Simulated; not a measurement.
# PtTe2: single-point calculation

System: PtTe2 (P-3m1, 3 atoms in the cell).
Method: DFT PBE+U, spin-orbit coupling, plane waves, PAW, Ueff = 6 eV on Pt atom 3 d.

The structure derives from an entry of the Crystallography Open Database. The run did not end well. It belongs to a series of runs on one base structure; here: spin-orbit coupling, direction held. Figures and captions count atoms from 1; the log counts them from 0 in places.

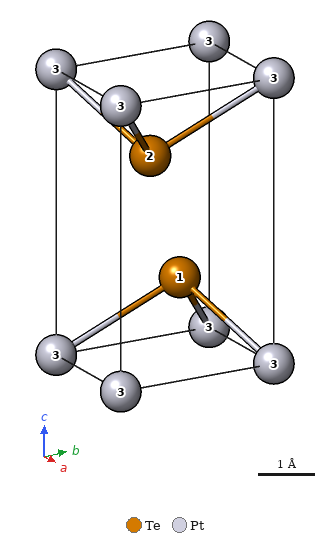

*The input geometry (ball-and-stick view of the cell of the calculation, seen slightly off an axis; atoms are numbered from 1 in the order of the input).*

Input file
```yaml
crystal:
  lattice:
    - [4.01799945, 0.0, 0.0]
    - [-2.00899973, 3.4796896, 0.0]
    - [0.0, 0.0, 5.21199933]
  atoms:
    - { symbol: Te, position: [0.3333333333, 0.6666666667, 0.25] }
    - { symbol: Te, position: [0.6666666667, 0.3333333333, 0.75] }
    - { symbol: Pt, position: [0.0, 0.0, 0.0], spin: 4.0, spin_axis: [0.57735, 0.57735, 0.57735] }
basis:
  ecutwfc: 420
  ecutrho_ratio: 4
kpoints:
  mp_grid: { grid: [6, 6, 4] }
hamiltonian:
  xc: pbe
  hubbard:
    sites:
      - { site: 2, l: d, u_eff: 6.0, starting_ns: [{ occupation_matrix: s2 }] }
    occupation_matrices:
      s2:
        spinor_matrix:
          - [[0.76924, 0.0], [0.0, 0.0], [0.0, 0.0], [0.0, 0.0], [0.0, 0.0], [0.27424, -0.27424], [0.0, 0.0], [0.0, 0.0], [0.0, 0.0], [0.0, 0.0]]
          - [[0.0, 0.0], [0.8497, 0.0], [0.0, 0.0], [0.0, 0.0], [-0.09838, 0.0], [0.0, 0.0], [0.16433, -0.16433], [0.0, 0.0], [0.0, 0.0], [0.13439, -0.13439]]
          - [[0.0, 0.0], [0.0, 0.0], [0.76924, 0.0], [0.0, 0.0], [0.0, 0.0], [0.0, 0.0], [0.0, 0.0], [0.27424, -0.27424], [0.0, 0.0], [0.0, 0.0]]
          - [[0.0, 0.0], [0.0, 0.0], [0.0, 0.0], [0.76924, 0.0], [0.0, 0.0], [0.0, 0.0], [0.0, 0.0], [0.0, 0.0], [0.27424, -0.27424], [0.0, 0.0]]
          - [[0.0, 0.0], [-0.09838, 0.0], [0.0, 0.0], [0.0, 0.0], [0.88954, 0.0], [0.0, 0.0], [0.13439, -0.13439], [0.0, 0.0], [0.0, 0.0], [0.10991, -0.10991]]
          - [[0.27424, 0.27424], [0.0, 0.0], [0.0, 0.0], [0.0, 0.0], [0.0, 0.0], [0.22076, 0.0], [0.0, 0.0], [0.0, 0.0], [0.0, 0.0], [0.0, 0.0]]
          - [[0.0, 0.0], [0.16433, 0.16433], [0.0, 0.0], [0.0, 0.0], [0.13439, 0.13439], [0.0, 0.0], [0.52104, 0.0], [0.0, 0.0], [0.0, 0.0], [-0.36717, 0.0]]
          - [[0.0, 0.0], [0.0, 0.0], [0.27424, 0.27424], [0.0, 0.0], [0.0, 0.0], [0.0, 0.0], [0.0, 0.0], [0.22076, 0.0], [0.0, 0.0], [0.0, 0.0]]
          - [[0.0, 0.0], [0.0, 0.0], [0.0, 0.0], [0.27424, 0.27424], [0.0, 0.0], [0.0, 0.0], [0.0, 0.0], [0.0, 0.0], [0.22076, 0.0], [0.0, 0.0]]
          - [[0.0, 0.0], [0.13439, 0.13439], [0.0, 0.0], [0.0, 0.0], [0.10991, 0.10991], [0.0, 0.0], [-0.36717, 0.0], [0.0, 0.0], [0.0, 0.0], [0.66972, 0.0]]
    ns_hold: { iters: 8 }
scf:
  occupations: { method: gaussian, width: 0.05 }
  lower_state_search: "off"
  max_iter: 150
output:
  forces: true
  stress: true
  eigenvalues: true
  populations: true
  hubbard: { sites: [{ site: 2, l: d }] }
magnetization:
  noncollinear: true
  spin_orbit: true
  spin_locking: { lock_directions: true }
```

Run as:
```bash
dft run input.yaml --threads 2 --pin off --max-ram 3072MiB --backend cpu --events-out ev --progress --plain --runs-dir out
```

What the program printed
```
Warning: output.stress: scf.convergence.dr2_threshold = 1e-7 eV (the SCF's general default) is looser than the 3e-10 eV advised for a printed stress (1e-10 eV for each atom of the cell: 3). What an SCF threshold leaves in a stress goes as its square root, and in the free energy as the threshold itself, and one threshold admits the most on a small cell: of the crystals measured, under no hybrid functional and no lock of the moments, on runs that ended without the residual-converged pass, on stresses that held no estimate of that error, the worst erred by over 100 MPa in a component at 1e-7 eV an atom and by under 5 at 1e-10. Set scf.convergence.dr2_threshold to 3e-10 eV or tighter. The threshold is an SCF's pass mark: one that does not reach it within its budget of iterations ends unconverged, or closes short of it on a stop that the run arms, and scf.convergence.dr2_threshold's page says what that costs each kind of run
Warning: output.stress: the lock of the moments that magnetization.spin_locking holds to the close lets an SCF meet its threshold on dr2 anywhere within the lock's freeze window, and the stress can move with the moments there: no threshold on dr2 bounds that. The window is the square root of the freeze energy over magnetization.spin_locking.lambda. Set magnetization.spin_locking.freeze_energy_tol to 1e-7 of magnetization.spin_locking.lambda or tighter (1e-7 eV at magnetization.spin_locking.lambda's default), and hold the SCF's own gates tight with it: the threshold on dr2 and, on a non-collinear run, whose gate on the magnetisation can be let go, scf.convergence.magnetization_residual_energy_tol, under 2e-7 eV over the cell's volume in cubic angstroms (a run under these bars is not thereby shown to hold its stress)
Te: projections on atomic orbitals take those of the free atom [Kr] 4d10 5s2 5p4, of charge +0.00 (hamiltonian.pseudopotentials.projection_atoms); the dataset's partial waves leave at most 2.3e-7 of an orbital's norm unspanned inside its sphere
Pt: projections on atomic orbitals take those of the free atom [Kr 4d10 4f14] 5s2 5p6 5d9 6s1, of charge +0.00 (hamiltonian.pseudopotentials.projection_atoms); the dataset's partial waves leave at most 4.2e-6 of an orbital's norm unspanned inside its sphere
Engine: dft, x86_64-unknown-linux-gnu
Pseudopotentials: kind: paw_fr
Pseudopotential: Te, paw_fr, valence charge 16, recommended cutoff 420 eV (normal), Te.paw#standard-fr
Pseudopotential: Pt, paw_fr, valence charge 18, recommended cutoff 420 eV (normal), Pt.paw#standard-fr
Functional definition: PBE
  parameter kappa = 0.804
  parameter beta = 0.06672455060314922
  exchange = pbe_x(kappa = kappa, mu = beta*pi^2/3)
  correlation = pbe_c(beta = beta)
Crystal: 3 atoms, lattice volume = 72.871 Å³
Basis set: ecut = 420 eV, 1409 PW (Γ), exchange–correlation on 54×54×72 points (8 copies of the dense FFT grid, shifted against one another)
Bands: 60, of which v1, the nominal top of the filled ones, is band 50 counted from 1 (49 counted from 0)
Symmetry: 2 space group operations
Magnetic group: BNS 2.4 (UNI 4), of the structure as read, at distance tolerance 4.2e-5 Å
k-points: 76 of 144
Projection manifold: j_resolved (fully-relativistic pseudo-atomic orbitals)
Non-local potential: Te, projectors of the file, l = 0: 2, l = 1: 4, l = 2: 4, l = 3: 4
Non-local potential: Pt, projectors of the file, l = 0: 3, l = 1: 4, l = 2: 4, l = 3: 2
PAW form: soft (Blöchl's): semilocal exchange-correlation on the pseudo side does not see the compensation charge
PAW one-centre angular grid: Te, 590 points (default); XC on 64 Gauss nodes
PAW one-centre angular grid: Pt, 590 points (default); XC on 64 Gauss nodes
Initial density: superposition of atomic densities (chi_scale 0.1, normalization cell)
Starting moments: Σ|m| = 4 μB on 1 of 3 sites
Initial wavefunctions: pseudopotential atomic-orbital guess
Functional: x = pbe(κ = 0.804, μ = 0.2195149727645171), c = pbe(β = 0.06672455060314922)
SCF iter   1: F=-26506.423597 eV  HF=-26513.953799 eV  |F-HF|=7.53e0  |Δ(HF+E_count)|=         —  Δρ=8.53e-2  dr2=9.00e0  dr2_m=2.84e0  ethr=3.10e-3  |M|=2.09e0 ∫|m|=2.36e0 μB  |m|>n=0.0e0 m-floor=0.0e0 τ_xc=1.9e-2 mc-row=0.0e0  β_m=0.30  ⟨swp⟩=8.6  Hψ=22298  notcnv=0  defer=33
preconditioner: auto → Kerker (q_TF=auto, 2.562 Å⁻¹)  [metal: Δε(μ)=0.010 eV  Ē_g=9.746 eV  σ=0.050 eV  W_gap=0.11  n_scr=22 (ndim 8)  ℏωp=20.4 eV  f_vac=0.006  D(μ)=2.59/eV (n_scr^D=22)]
spin=Noncollinear: Kerker preconditioning applied to the charge; magnetization (m_x, m_y, m_z) channels mix plain (no charge-response kernel on spin).
SCF iter   2: F=-26512.785319 eV  HF=-26513.097666 eV  |F-HF|=3.12e-1  |Δ(HF+E_count)|=   8.56e-1  Δρ=6.70e-2  dr2=1.05e0  dr2_m=2.25e0  ethr=3.10e-3  |M|=1.25e0 ∫|m|=1.82e0 μB  |m|>n=0.0e0 m-floor=0.0e0 τ_xc=9.2e-3 mc-row=0.0e0  β_m=0.54  ⟨swp⟩=3.0  Hψ=7478  notcnv=0  defer=267
SCF iter   3: F=-26513.658087 eV  HF=-26513.619340 eV  |F-HF|=3.87e-2  |Δ(HF+E_count)|=   5.22e-1  Δρ=2.83e-2  dr2=1.14e-1  dr2_m=4.02e-1  ethr=2.10e-3  |M|=6.72e-1 ∫|m|=1.41e0 μB  |m|>n=0.0e0 m-floor=0.0e0 τ_xc=5.2e-3 mc-row=0.0e0  β_m=0.74  ⟨swp⟩=2.9  Hψ=6180  notcnv=0  defer=266
SCF iter   4: F=-26513.713617 eV  HF=-26513.715940 eV  |F-HF|=2.32e-3  |Δ(HF+E_count)|=   9.66e-2  Δρ=3.88e-3  dr2=9.84e-3  dr2_m=3.21e-3  ethr=2.29e-4  |M|=5.72e-1 ∫|m|=1.39e0 μB  |m|>n=0.0e0 m-floor=0.0e0 τ_xc=5.4e-3 mc-row=0.0e0  β_m=0.76  ⟨swp⟩=3.1  Hψ=7651  notcnv=0  defer=256
SCF iter   5: F=-26513.715241 eV  HF=-26513.716056 eV  |F-HF|=8.15e-4  |Δ(HF+E_count)|=   1.16e-4  Δρ=1.51e-3  dr2=2.52e-3  dr2_m=8.64e-5  ethr=1.97e-5  |M|=5.53e-1 ∫|m|=1.39e0 μB  |m|>n=0.0e0 m-floor=0.0e0 τ_xc=5.4e-3 mc-row=0.0e0  β_m=0.88  ⟨swp⟩=2.4  Hψ=8192  notcnv=0  defer=252
SCF iter   6: F=-26513.715886 eV  HF=-26513.716066 eV  |F-HF|=1.80e-4  |Δ(HF+E_count)|=   1.03e-5  Δρ=4.52e-4  dr2=3.60e-4  dr2_m=5.58e-6  ethr=5.04e-6  |M|=5.50e-1 ∫|m|=1.40e0 μB  |m|>n=0.0e0 m-floor=0.0e0 τ_xc=5.5e-3 mc-row=0.0e0  β_m=0.94  ⟨swp⟩=2.0  Hψ=5366  notcnv=0  defer=252
SCF iter   7: F=-26513.716078 eV  HF=-26513.716082 eV  |F-HF|=4.23e-6  |Δ(HF+E_count)|=   1.58e-5  Δρ=1.38e-4  dr2=3.01e-5  dr2_m=7.07e-7  ethr=7.20e-7  |M|=5.52e-1 ∫|m|=1.41e0 μB  |m|>n=0.0e0 m-floor=0.0e0 τ_xc=5.5e-3 mc-row=0.0e0  β_m=0.97  ⟨swp⟩=2.0  Hψ=5156  notcnv=0  defer=252
SCF iter   8: F=-26513.716089 eV  HF=-26513.716089 eV  |F-HF|=2.78e-7  |Δ(HF+E_count)|=   6.44e-6  Δρ=4.70e-5  dr2=1.91e-6  dr2_m=1.26e-7  ethr=6.03e-8  |M|=5.52e-1 ∫|m|=1.41e0 μB  |m|>n=0.0e0 m-floor=0.0e0 τ_xc=5.5e-3 mc-row=0.0e0  β_m=0.98  ⟨swp⟩=2.1  Hψ=6239  notcnv=0  defer=252
SCF iter   9: F=-26513.716089 eV  HF=-26513.716089 eV  |F-HF|=1.93e-8  |Δ(HF+E_count)|=   4.93e-7  Δρ=9.42e-6  dr2=7.00e-8  dr2_m=2.71e-8  ethr=2.00e-10  |M|=5.52e-1 ∫|m|=1.41e0 μB  |m|>n=0.0e0 m-floor=0.0e0 τ_xc=5.5e-3 mc-row=0.0e0  β_m=0.98  ⟨swp⟩=11.0  Hψ=21805  notcnv=0
```

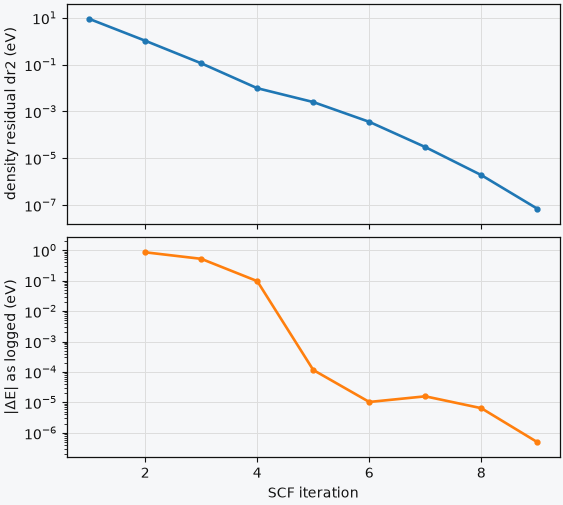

*Convergence of the self-consistent field: density residual dr2 and size of the energy change against the SCF iteration.*

The run ended after 9 iterations.

```
Mixer restart at iter 9: flushing history
Error: SIGTERM received: cancelled by the caller after 9 completed SCF iterations
```

Outcome

| quantity | value |
| --- | --- |
| outcome | stopped at the time limit |
| space group (tolerance 0.01 Å) | P-3m1 (164) |
| hardware | 2 threads of AMD EPYC 7571, 176 GiB of memory available, shared host |
| wall time | 2.2 min (CPU time 4.4 min) |
| peak memory | 1.2 GiB |

What went wrong

The run was cut off by its time limit, so the output is incomplete. Notes on the run: the SCF threshold is looser than advised for the printed stress.
